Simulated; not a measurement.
# TaNi3 (I4/mmm): reference runs

Reference runs on TaNi3: the cell as given and a disturbed copy.

Everything below comes from runs of the program. Logs are shortened: lines on timing, memory, paths and dates and some standing lists are left out, and cuts for length are marked.

**1. Starting point**

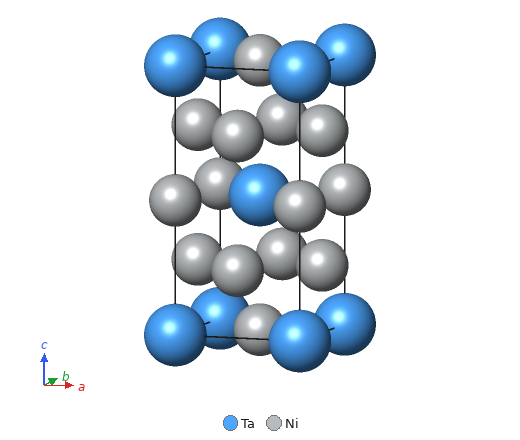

The structure, seen slightly off an axis (tantalum blue, nickel light grey).

**2. Single point, PBEsol, collinear spin, ferromagnetic start**

Contents of input.yaml:

```yaml
crystal:
  lattice:
    - [-1.8135, 1.8135, 3.7275]
    - [1.8135, -1.8135, 3.7275]
    - [1.8135, 1.8135, -3.7275]
  atoms:
    - { symbol: Ta, position: [0.0, 0.0, 0.0] }
    - { symbol: Ni, position: [0.5, 0.5, 0.0], spin: 1.0 }
    - { symbol: Ni, position: [0.25, 0.75, 0.5], spin: 1.0 }
    - { symbol: Ni, position: [0.75, 0.25, 0.5], spin: 1.0 }
hamiltonian:
  xc: pbesol
  pseudopotentials: { kind: paw }
magnetization:
  spin_polarized: true
kpoints:
  mp_grid: { grid: [10, 10, 10] }
scf:
  occupations: { method: fermi_dirac, width: 0.05 }
output:
  forces: true
  stress: true
  eigenvalues: true
  write_density: true
  write_potential: true
  elf: true
  volumetric_format: npy
```

Potentials or basis: built-in PAW.

Launch:

```console
dft run input.yaml --threads 2 --pin off --max-ram 5632MiB --backend cpu --events-out ev --progress --plain --runs-dir out
```

The program printed:

```text
Warning: RAYON_NUM_THREADS=2 ignored (pool sized by the plan → 2); use --threads N
Engine: dft, aarch64-unknown-linux-gnu
Pseudopotentials: kind: paw
Pseudopotential: Ta, paw, valence charge 13, recommended cutoff 420 eV (normal), Ta.paw
Pseudopotential: Ni, paw, valence charge 18, recommended cutoff 420 eV (normal), Ni.paw
Functional definition: PBEsol
  exchange = pbesol_x
  correlation = pbesol_c
Crystal: 4 atoms, lattice volume = 49.036 Å³
Basis set: ecut = 420 eV, 977 PW (Γ), exchange–correlation on 64×64×64 points (8 copies of the dense FFT grid, shifted against one another)
Bands: 42, of which v1, the nominal top of the filled ones, is band 34 counted from 1 (33 counted from 0)
Symmetry: 16 space group operations
Space group: I4/mmm (ITA 139), of the structure as read, at distance tolerance 3.7e-5 Å
Magnetic group: BNS 139.531 (UNI 1191), of the structure as read, at distance tolerance 3.7e-5 Å
k-points: 102 of 1000
Non-local potential: Ta, projectors of the file, l = 0: 3, l = 1: 2, l = 2: 2, l = 3: 1
Non-local potential: Ni, projectors of the file, l = 0: 3, l = 1: 2, l = 2: 3, l = 3: 1
PAW form: soft (Blöchl's): semilocal exchange-correlation on the pseudo side does not see the compensation charge
PAW frozen core: Ta, regenerated for the run's functional, and the local potential with it (the file was generated under x = pbe(κ = 0.804, μ = 0.2195149727645171), c = pbe(β = 0.06672455060314922))
PAW frozen core: Ni, regenerated for the run's functional, and the local potential with it (the file was generated under x = pbe(κ = 0.804, μ = 0.2195149727645171), c = pbe(β = 0.06672455060314922))
PAW one-centre angular grid: Ta, 590 points (default); XC on 64 Gauss nodes
PAW one-centre angular grid: Ni, 590 points (default); XC on 64 Gauss nodes
Initial density: superposition of atomic densities (chi_scale 0.1, normalization cell)
Starting moments: Σ|m| = 3 μB on 3 of 4 sites
Initial wavefunctions: pseudopotential atomic-orbital guess
Functional: x = pbesol(κ = 0.804, μ = 0.12345679012345678), c = pbesol(β = 0.046)
SCF iter   1: F=—  HF=-27220.999888 eV  |F-HF|=—  |Δ(HF+E_count)|=         —  Δρ=1.43e-1 (↑1.43e-1 ↓6.53e-2)  dr2=2.63e0  dr2_m=4.57e0  M=0.244 μB ∫|m|=0.463 μB  β_m=0.30  ethr=3.10e-3  ⟨swp⟩=5.5  Hψ=27440  notcnv=0  defer=16
Mixer restart at iter 1: flushing history
preconditioner: auto → Kerker (q_TF=auto, 2.874 Å⁻¹)  [metal: Δε(μ)=0.009 eV  Ē_g=11.305 eV  σ=0.050 eV  W_gap=0.04  n_scr=14 (ndim 8)  ℏωp=34.0 eV  f_vac=0.000  D(μ)=2.60/eV (n_scr^D=30)]
spin=Collinear: Kerker preconditioning applied to the charge; magnetization (m = ρ↑ − ρ↓) channel mixes plain (no charge-response kernel on spin).
SCF iter   2: F=—  HF=-27219.959789 eV  |F-HF|=—  |Δ(HF+E_count)|=    1.04e0  Δρ=9.44e-2 (↑6.60e-2 ↓9.44e-2)  dr2=1.33e0  dr2_m=2.72e0  M=0.115 μB ∫|m|=0.288 μB  β_m=0.50  ethr=3.10e-3  ⟨swp⟩=2.1  Hψ=14031  notcnv=0  defer=450
SCF iter   3: F=—  HF=-27221.889378 eV  |F-HF|=—  |Δ(HF+E_count)|=    1.93e0  Δρ=5.38e-2 (↑3.68e-2 ↓5.38e-2)  dr2=7.42e-1  dr2_m=8.48e-1  M=0.049 μB ∫|m|=0.173 μB  β_m=0.75  ethr=1.99e-3  ⟨swp⟩=3.1  Hψ=13887  notcnv=0  defer=450
SCF iter   4: F=—  HF=-27223.102870 eV  |F-HF|=—  |Δ(HF+E_count)|=    1.21e0  Δρ=2.60e-2 (↑2.47e-2 ↓2.60e-2)  dr2=1.07e0  dr2_m=2.95e-4  M=-0.004 μB ∫|m|=0.026 μB  β_m=0.72  ethr=1.11e-3  ⟨swp⟩=3.2  Hψ=14899  notcnv=0  defer=486
SCF iter   5: F=—  HF=-27222.951442 eV  |F-HF|=—  |Δ(HF+E_count)|=   1.51e-1  Δρ=9.81e-3 (↑9.81e-3 ↓7.99e-3)  dr2=8.47e-2  dr2_m=2.50e-3  M=0.001 μB ∫|m|=0.018 μB  β_m=0.60  ethr=1.11e-3  ⟨swp⟩=2.4  Hψ=12917  notcnv=0  defer=487
SCF iter   6: F=—  HF=-27222.942215 eV  |F-HF|=—  |Δ(HF+E_count)|=   9.23e-3  Δρ=5.80e-3 (↑5.80e-3 ↓3.51e-3)  dr2=1.98e-2  dr2_m=7.63e-4  M=0.000 μB ∫|m|=0.013 μB  β_m=0.80  ethr=1.26e-4  ⟨swp⟩=2.3  Hψ=13926  notcnv=0  defer=462
SCF iter   7: F=—  HF=-27222.947758 eV  |F-HF|=—  |Δ(HF+E_count)|=   5.54e-3  Δρ=2.68e-3 (↑6.23e-4 ↓2.68e-3)  dr2=2.93e-3  dr2_m=7.23e-4  M=-0.002 μB ∫|m|=0.003 μB  β_m=0.80  ethr=2.96e-5  ⟨swp⟩=2.0  Hψ=12464  notcnv=0  defer=462
SCF iter   8: F=—  HF=-27222.948724 eV  |F-HF|=—  |Δ(HF+E_count)|=   9.66e-4  Δρ=5.10e-4 (↑5.10e-4 ↓2.90e-4)  dr2=2.62e-4  dr2_m=8.25e-6  M=-0.000 μB ∫|m|=0.001 μB  β_m=0.90  ethr=4.37e-6  ⟨swp⟩=2.0  Hψ=13191  notcnv=0  defer=462
SCF iter   9: F=—  HF=-27222.948711 eV  |F-HF|=—  |Δ(HF+E_count)|=   1.28e-5  Δρ=8.16e-5 (↑6.23e-5 ↓8.16e-5)  dr2=7.81e-6  dr2_m=9.28e-8  M=-0.000 μB ∫|m|=0.000 μB  β_m=0.95  ethr=3.91e-7  ⟨swp⟩=2.0  Hψ=11595  notcnv=0  defer=462
SCF iter  10: F=—  HF=-27222.948711 eV  |F-HF|=—  |Δ(HF+E_count)|=   2.83e-7  Δρ=2.77e-5 (↑2.33e-5 ↓2.77e-5)  dr2=8.92e-7  dr2_m=4.55e-9  M=-0.000 μB ∫|m|=0.000 μB  β_m=0.97  ethr=1.17e-8  ⟨swp⟩=2.3  Hψ=12714  notcnv=0  defer=462
SCF iter  11: F=—  HF=-27222.948711 eV  |F-HF|=—  |Δ(HF+E_count)|=   8.55e-8  Δρ=5.16e-6 (↑4.64e-6 ↓5.16e-6)  dr2=4.65e-8  dr2_m=6.12e-11  M=-0.000 μB ∫|m|=0.000 μB  β_m=0.98  ethr=1.33e-9  ⟨swp⟩=2.0  Hψ=11559  notcnv=0  defer=462
SCF iter  12: F=-27222.948711 eV  HF=-27222.948711 eV  |F-HF|=5.21e-8  |Δ(HF+E_count)|=   3.22e-9  Δρ=5.96e-6 (↑5.96e-6 ↓5.83e-6)  dr2=5.52e-8  dr2_m=2.46e-12  M=-0.000 μB ∫|m|=0.000 μB  ethr=6.94e-11  ⟨swp⟩=12.0  Hψ=58604  notcnv=0
SCF 1 converged in 12 iterations: F = -27222.948711 eV  dr2 = 5.52e-8
WARN: the starting moments were not kept: the SCF closed with an absolute magnetisation of 1.5e-6 μB, where they sum to 3 μB in size (3 sites). That is at most 0.1 of that sum. Measured as dr2_m measures the in/out step, that magnetisation stands 1.4e-12 eV from none, at or under the dr2_threshold of 1.0e-7 eV: it is no larger than a step whose dr2_m would equal this threshold. The system may hold no moment; this SCF shows only that its start led to no more than that. To try another start: raise the starting moments (crystal.atoms[].spin, magnetization.per_species, magnetization.initial_magnetization, or on a non-collinear deck that types none of these the spinor_matrix: blocks that start its atoms; where the total moment is fixed, keep their sum and leave initial_magnetization as it is; typed ones take the place of any that the run laid by itself, positive ones on a crystal's lanthanoids without a Hubbard term where scf.initial_density.shell_occupations: [] is typed) or, if the notice of its spin-set hold's release reads "site moments contracting" or "site moments show no strong build", lengthen the hold (scf.mixing.spin_hold: { on: { confirm: 4 } }). Each may lead to a state that holds a moment. A second SCF, from the converged charge density, with the starting moments and any scf.initial_density.shell_occupations laid on it anew, would have followed, and was not run: the deck does not ask for one (magnetization.retry_lost_moments is false, the default). To let it run, set magnetization.retry_lost_moments: true and run the deck again, where that key's refused combinations let it; where memory then withholds it, that run's warning says so.
SCF converged after 12 iterations
Magnetization: -0.0000 μB (33.5000 up, 33.5000 down)
Absolute magnetization: 0.0000 μB (∫|ρ↑−ρ↓|, with the PAW one-centre terms)
Spin contamination: 0.0000 ħ² per cell (⟨S²⟩ above its minimum at these occupations)
Per-site moments (μB) at R_I (Å): [(-1.763479308534468e-7, 1.0579289718374882), (-5.523893024893184e-7, 1.0579289718374882), (2.4237057696348377e-7, 1.0579289718374882), (2.423705768742538e-7, 1.0579289718374882)]
Free energy (F): -27222.948711 eV
Harris-Foulkes:  -27222.948711 eV  (|F-HF|=5.21e-8)
Internal energy: -27222.937100 eV  (E = F + TS)
E sigma→0 (E₀):  -27222.942905 eV
Entropy (-TS):   -0.011611 eV (-2.903 meV/atom)
Fermi energy:    19.184185 eV
--- Per-component energies (eV) ---
  E_band       = -911.882509
  E_kinetic    = 1217.109738
  E_local      = -11426.172717  (includes V_loc(G=0)·N_el)
  E_nonlocal   = 1922.752505
  E_hartree    = 4795.795705
  E_xc         = -472.108720
  E_vxc        = -534.034191  (∫ρ·V_xc dr)
  E_paw        = -13055.650558  (= ΣΔE_a)
  E_vpaw       = -1683.117297  (= ΣTr[D̂ρ^β])
  E_aug_tail   = 0.001642  (compensation charges beyond the density's cutoff)
  E_ewald      = -10205.470208
  E_core_change = 0.805513  (= ΣΔE_core)
  E_smearing   = -0.011611  (= −TS)
  E_closure    = 0.000000  (closes the sum)
  Σ components = -27222.948711   (vs F -27222.948711, Δ=0.00e0)
--- Forces (eV/Å), atoms counted from 1 ---
  atom   1  Ta    -0.00000000     0.00000000     0.00000000
  atom   2  Ni     0.00000000    -0.00000000    -0.00000000
  atom   3  Ni    -0.00000000    -0.00000000     0.00000000
  atom   4  Ni     0.00000000    -0.00000000     0.00000000
  max |Σ_I F_I| component: 5.55e-17 eV/Å
--- Stress (GPa, compression-positive) ---
       -6.997699       0.000000       0.000000
        0.000000      -6.997699       0.000000
        0.000000      -0.000000      -6.343419
  P = ⅓ Tr σ = -6.7796 GPa (-67.796 kbar)
--- Band table (eV; the first three rows and the last of 204) ---
  k-point 0 ↑: bands = ["-83.8393", "-83.8213", "-83.8166", "-48.8864", "-44.4742", "-44.4742", "-44.4293", "-44.4043", "-44.3791", "-44.3791", "-44.3005", "-44.3005", "-44.1677", "-15.3916", "-15.3916", "-15.3881", "9.9799", "14.2665", "14.8340", "15.0518", "15.7832", "16.3964", "16.3964", "16.5210", "16.5210", "16.9517", "17.2490", "17.2490", "17.7093", "17.9591", "18.2853", "18.8595", "20.2900", "20.3084", "20.4874", "20.4874", "21.2162", "22.9090", "26.8182", "26.8182", "27.5600", "29.1290"]
  k-point 1 ↑: bands = ["-83.8384", "-83.8214", "-83.8174", "-48.8863", "-44.4764", "-44.4739", "-44.4278", "-44.4029", "-44.3805", "-44.3711", "-44.3086", "-44.3000", "-44.1679", "-15.4021", "-15.3979", "-15.3877", "10.2679", "14.4448", "15.0317", "15.1620", "15.8816", "16.0910", "16.3460", "16.5257", "16.6079", "17.0233", "17.1717", "17.2796", "17.7351", "17.9620", "18.2202", "18.7371", "19.3193", "20.0806", "20.3430", "20.4411", "22.0767", "22.5863", "26.7154", "26.8668", "27.2006", "27.6614"]
  k-point 2 ↑: bands = ["-83.8361", "-83.8218", "-83.8193", "-48.8861", "-44.4816", "-44.4734", "-44.4236", "-44.3996", "-44.3843", "-44.3502", "-44.3298", "-44.2987", "-44.1683", "-15.4263", "-15.4144", "-15.3865", "11.0872", "14.8928", "15.4029", "15.4235", "15.5834", "15.9137", "16.1670", "16.7437", "16.8560", "17.1040", "17.1651", "17.4002", "17.5834", "17.9144", "18.0552", "18.1500", "18.5919", "19.6108", "20.1837", "20.3325", "21.0005", "23.8415", "25.8842", "25.9720", "27.0051", "27.9171"]
  k-point 101 ↓: bands = ["-83.8318", "-83.8287", "-83.8167", "-48.8884", "-44.4800", "-44.4800", "-44.4174", "-44.4033", "-44.3715", "-44.3715", "-44.3023", "-44.3023", "-44.1771", "-15.4076", "-15.3904", "-15.3904", "12.4266", "13.2909", "13.8356", "14.7851", "15.0888", "15.0888", "15.8353", "16.1278", "17.1949", "17.7432", "17.7432", "17.7545", "18.2632", "18.2632", "18.3642", "18.4174", "18.8586", "20.8450", "21.6823", "21.7675", "21.7675", "22.1356", "22.1356", "22.7342", "29.6751", "30.3499"]
```

Run time: 22 s. Hardware: 2 threads of Arm Neoverse V2, shared host; peak memory 0.63 GiB.

Results:

```yaml
Free_energy: -27222.9487 eV
Pressure: -6.8 GPa
Band_gap_on_the_k_mesh: none (metal or under the smearing width)
Net_moment: 0.00 μB per cell
Absolute_moment: 0.00 μB per cell
```

Stress tensor (GPa, compression positive):
```
-7.00  0.00  0.00
 0.00 -7.00  0.00
 0.00  0.00 -6.34
```

The maps below are laid out on the conventional cell.

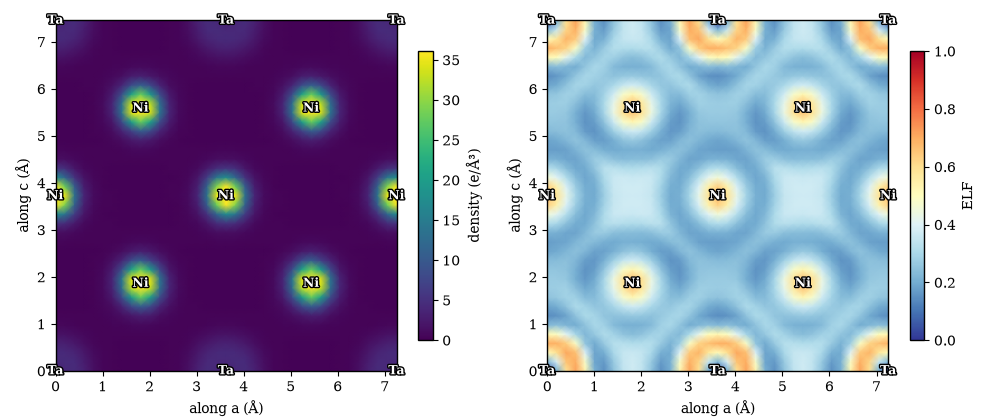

Density (left) and ELF (right) in the ac plane at y = 0.000 (fractional), which holds Ta and Ni. Only atoms in the plane are labelled; the density scale stops at 36.10 e/Å³. Both are smooth PAW fields of the valence electrons: close to the nuclei they are not physical.

Caveat: the starting moments weren't kept. Spin-orbit coupling is left out, which matters for the levels of Ta.

**3. Single point, PBEsol, collinear spin, ferromagnetic start (atoms moved at random, drawn with an rms of 0.05 Å)**

Edit input.yaml of step 2 so:

```diff
@@ -6,6 +6,6 @@
   atoms:
-    - { symbol: Ta, position: [0.0, 0.0, 0.0] }
-    - { symbol: Ni, position: [0.5, 0.5, 0.0], spin: 1.0 }
-    - { symbol: Ni, position: [0.25, 0.75, 0.5], spin: 1.0 }
-    - { symbol: Ni, position: [0.75, 0.25, 0.5], spin: 1.0 }
+    - { symbol: Ta, position: [0.007103, 0.002085, 0.009894] }
+    - { symbol: Ni, position: [0.48994, 0.498353, -0.015511], spin: 1.0 }
+    - { symbol: Ni, position: [0.245384, 0.757207, 0.505051], spin: 1.0 }
+    - { symbol: Ni, position: [0.733186, 0.234731, 0.468776], spin: 1.0 }
 hamiltonian:
```

Potentials or basis: built-in PAW.

Launch:

```console
dft run input.yaml --threads 2 --pin off --max-ram 5632MiB --backend cpu --events-out ev --progress --plain --runs-dir out
```

The program printed:

```text
Warning: RAYON_NUM_THREADS=2 ignored (pool sized by the plan → 2); use --threads N
[... 7 set-up lines as earlier in the session ...]
Crystal: 4 atoms, lattice volume = 49.036 Å³
Basis set: ecut = 420 eV, 977 PW (Γ), exchange–correlation on 64×64×64 points (8 copies of the dense FFT grid, shifted against one another)
Bands: 42, of which v1, the nominal top of the filled ones, is band 34 counted from 1 (33 counted from 0)
[... 53 lines left out ...]
  E_paw        = -13055.736405  (= ΣΔE_a)
  E_vpaw       = -1683.249251  (= ΣTr[D̂ρ^β])
  E_aug_tail   = 0.001661  (compensation charges beyond the density's cutoff)
  E_ewald      = -10198.676060
  E_core_change = 0.805513  (= ΣΔE_core)
  E_smearing   = -0.012197  (= −TS)
  E_closure    = 0.000000  (closes the sum)
  Σ components = -27222.892407   (vs F -27222.892407, Δ=0.00e0)
--- Forces (eV/Å), atoms counted from 1 ---
  atom   1  Ta    -0.22453167    -0.70873767    -0.02173044
  atom   2  Ni     0.08958271     0.34035423    -0.12222798
  atom   3  Ni    -0.45773052    -0.11761924     0.08694642
  atom   4  Ni     0.59268506     0.48601552     0.05701458
  max |Σ_I F_I| component: 1.28e-5 eV/Å
--- Stress (GPa, compression-positive) ---
       -6.235825       0.370290      -0.611849
        0.370290      -6.270316       0.337958
       -0.611848       0.337958      -5.793314
  P = ⅓ Tr σ = -6.0998 GPa (-60.998 kbar)
--- Band table (eV; the first three rows and the last of 1008) ---
  k-point 0 ↑: bands = ["-83.8444", "-83.8257", "-83.8160", "-48.8795", "-44.4886", "-44.4798", "-44.4411", "-44.4114", "-44.3815", "-44.3691", "-44.2988", "-44.2933", "-44.1761", "-15.3883", "-15.3867", "-15.3839", "9.9820", "14.2620", "14.8253", "15.0513", "15.7696", "16.3711", "16.3931", "16.5142", "16.5287", "16.9427", "17.2165", "17.2623", "17.7220", "17.9519", "18.2911", "18.8552", "20.2643", "20.3160", "20.4966", "20.5086", "21.2219", "22.8845", "26.8227", "26.8377", "27.4972", "29.0275"]
  k-point 1 ↑: bands = ["-83.8437", "-83.8257", "-83.8167", "-48.8795", "-44.4887", "-44.4814", "-44.4398", "-44.4101", "-44.3762", "-44.3687", "-44.3040", "-44.2946", "-44.1762", "-15.3987", "-15.3931", "-15.3835", "10.2698", "14.4396", "15.0193", "15.1643", "15.8667", "16.0894", "16.3426", "16.5094", "16.5946", "17.0131", "17.1948", "17.2560", "17.7444", "17.9520", "18.2241", "18.7306", "19.3252", "20.0746", "20.3476", "20.4476", "22.0651", "22.5922", "26.6806", "26.9116", "27.1749", "27.6268"]
  k-point 2 ↑: bands = ["-83.8420", "-83.8255", "-83.8186", "-48.8793", "-44.4905", "-44.4842", "-44.4364", "-44.4072", "-44.3750", "-44.3577", "-44.3188", "-44.2938", "-44.1767", "-15.4228", "-15.4095", "-15.3823", "11.0886", "14.8831", "15.3596", "15.4604", "15.5756", "15.9184", "16.1607", "16.6894", "16.8562", "17.1218", "17.1708", "17.3782", "17.5955", "17.8973", "18.0313", "18.1956", "18.5815", "19.6060", "20.1615", "20.3457", "21.0133", "23.8456", "25.8678", "25.9716", "27.0045", "27.8980"]
  k-point 503 ↓: bands = ["-83.8378", "-83.8323", "-83.8161", "-48.8817", "-44.4937", "-44.4851", "-44.4293", "-44.4104", "-44.3744", "-44.3620", "-44.3003", "-44.2948", "-44.1859", "-15.4038", "-15.3870", "-15.3856", "12.4292", "13.2921", "13.8345", "14.7796", "15.0685", "15.0803", "15.8363", "16.1292", "17.1823", "17.7171", "17.7350", "17.7772", "18.2345", "18.2505", "18.3565", "18.4261", "18.8636", "20.7650", "21.5512", "21.8114", "21.9674", "22.1203", "22.1577", "22.7428", "29.6502", "30.3775"]
```

v_z.tsv:

```text
# z_ang	v_es[eV]	v_tot_up[eV]	v_tot_dn[eV]
# format = dft-planar-average/11
# xc	pbesol
# density_cutoff_ev	1680
# datasets	Ta=:simpson_from_first_knot:soft:shift=-1016877	Ni=:simpson_from_first_knot:soft:shift=-1124341
# lattice	-1.813500000	1.813500000	3.727500000
# lattice	1.813500000	-1.813500000	3.727500000
# lattice	1.813500000	1.813500000	-3.727500000
# sites	4
# site	73	0.008842626	0.027042912	-0.002631615
# site	28	-0.012872223	-0.043386174	3.741679410
# site	28	1.844100999	-0.012281022	1.854580350
# site	28	-0.053822867	1.754073418	1.860548077
0.000000	5.714171e0	-7.863503e0	-7.863504e0
0.141393	5.842942e0	-7.717895e0	-7.717896e0
0.282786	6.249138e0	-7.246298e0	-7.246298e0
0.424179	6.884950e0	-6.506616e0	-6.506616e0
0.565572	7.648336e0	-5.621500e0	-5.621500e0
0.706966	8.393990e0	-4.755986e0	-4.755986e0
[... 24 lines left out ...]
4.241793	6.319349e0	-7.140147e0	-7.140148e0
4.383187	5.877201e0	-7.667089e0	-7.667089e0
```

Run time: 3.5 min. Hardware: 2 threads of Arm Neoverse V2, shared host; peak memory 1.8 GiB.

What came out:

```
Free energy            : -27222.8924 eV
Pressure               : -6.1 GPa
Largest force          : 0.769 eV/Å
Band gap on the k mesh : none (metal or under the smearing width)
Net moment             : 0.00 μB per cell
Absolute moment        : 0.00 μB per cell
```

Forces in eV/Å, atoms in the order of the input:
```
Ta  -0.225 -0.709 -0.022
Ni   0.090  0.340 -0.122
Ni  -0.458 -0.118  0.087
Ni   0.593  0.486  0.057
```

Stress tensor (GPa, compression positive):
```
-6.24  0.37 -0.61
 0.37 -6.27  0.34
-0.61  0.34 -5.79
```

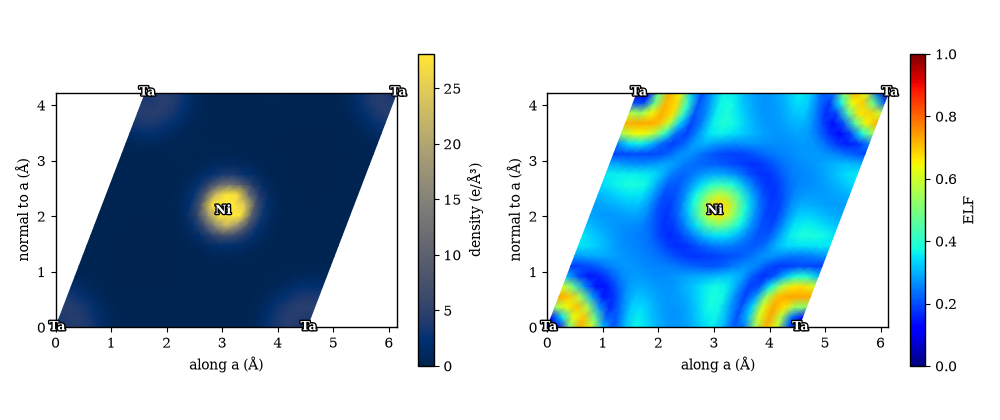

Density (left) and ELF (right) in the ab plane at z = 0.010 (fractional), which holds Ta and Ni. Only atoms in the plane are labelled; the density scale stops at 28.10 e/Å³. Both are smooth PAW fields of the valence electrons: close to the nuclei they are not physical.

Caveat: the starting moments weren't kept.
